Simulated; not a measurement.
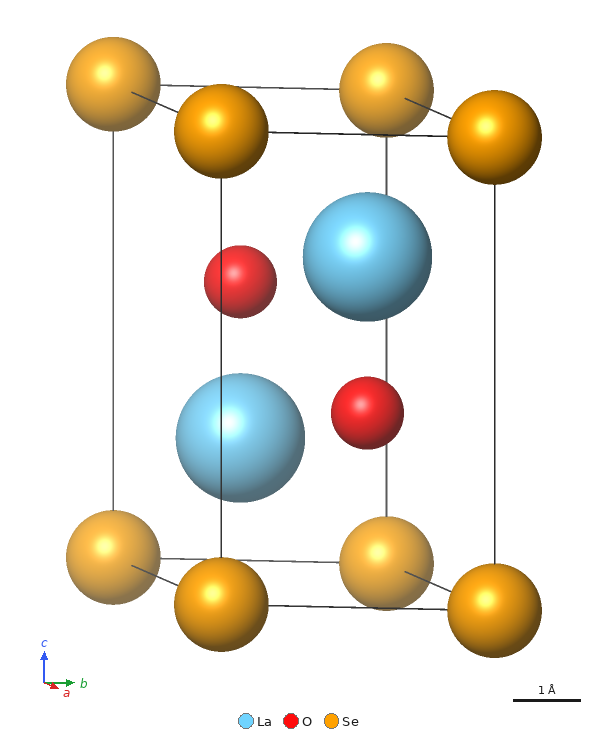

An orthographic spheres-only view of the structure, slightly off an axis. The outline marks the simulation cell.

```
CELL_PARAMETERS angstrom
2.06361 3.57427 0.00000
-2.06361 3.57427 0.00000
0.00000 0.00000 7.22415
ATOMIC_POSITIONS crystal
La 0.33330 0.33340 0.29000
La 0.66670 0.66660 0.71000
O 0.33330 0.33340 0.62000
O 0.66670 0.66660 0.38000
Se 0.00000 0.00000 0.00000
```

The numbers come from an electronic-structure code, DFT, PAW plane waves, PBE, using 420 eV cutoff, k-points on a 7×7×4 grid, Gaussian smearing of 0.074 eV, no spin polarisation.

Question: How are the electrons shared out in a Bader analysis?

Answer: La +1.96 e; Se -1.26 e; O -1.33 e.

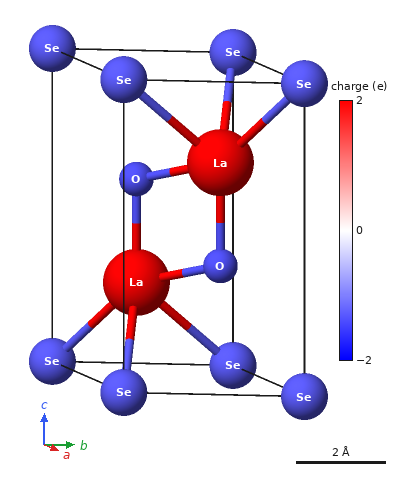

The atoms coloured by those charges.

About the cell: it is a structure as deposited in the Crystallography Open Database, scaled to 104.3 % of the listed volume, and it is unrelaxed. A calculation with the program used it as input.

The run behind this (5 atoms in its input) took 35 s (wall time) on one thread (processor not recorded). The program was a development build.
